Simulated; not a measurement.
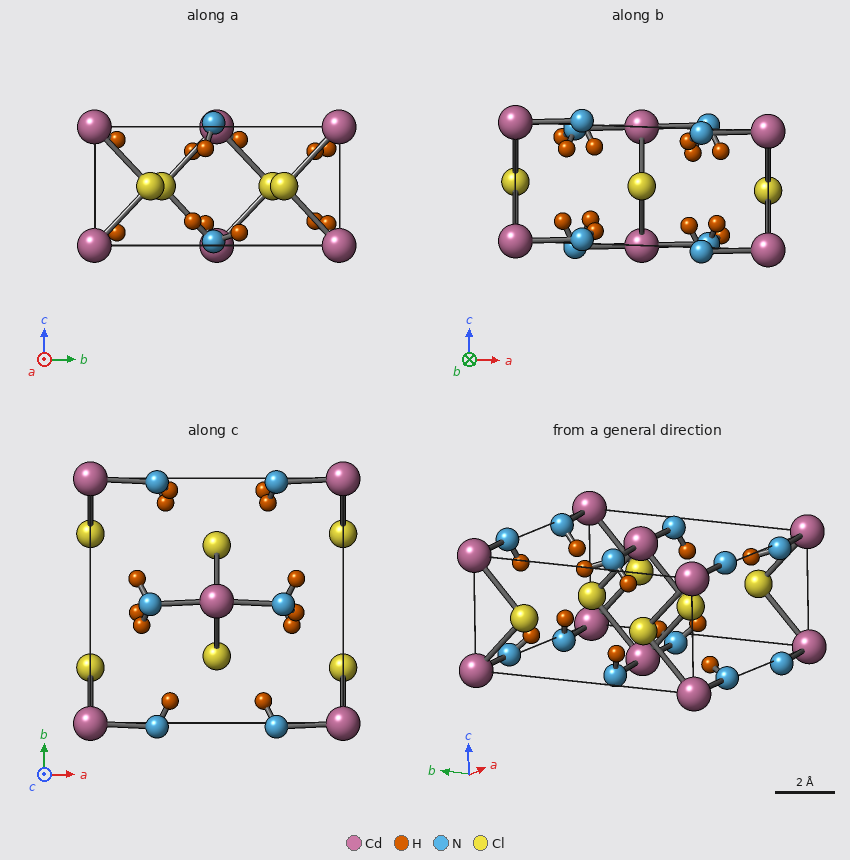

Drawn in the ball-and-stick manner and seen along the a axis, along the b axis, along the c axis and from a general direction. The conventional unit cell is drawn as a box.

The lattice constants are a = 8.63 Å, b = 8.35 Å, c = 4.05 Å, α = 90.00°, β = 92.02°, γ = 90.00°.

Question: Work out the formula from the picture.

Answer: CdH$_{6}$N$_{2}$Cl$_{2}$. The cell holds 2 Cd, 12 H, 4 N, 4 Cl, counting shared atoms by their share.

Question: What lattice type does the structure have?

Answer: Base-centred monoclinic.

Question: What is the topology of the bonding, in broad terms?

Answer: The bonds build CdH6N2Cl2 chains along [001].

Origin of the cell: a structure based on an entry of the Materials Project. Earlier steps of the study may have refined or changed the cell and positions. It was the input of a calculation with the program.

The PBE+D3(BJ) single point behind this (11 atoms in its input) took 5.8 s (wall time) on 2 threads of Arm Neoverse V1, with a peak memory of 0.41 GiB. The host was shared, so the time is rough. The program was a development build.
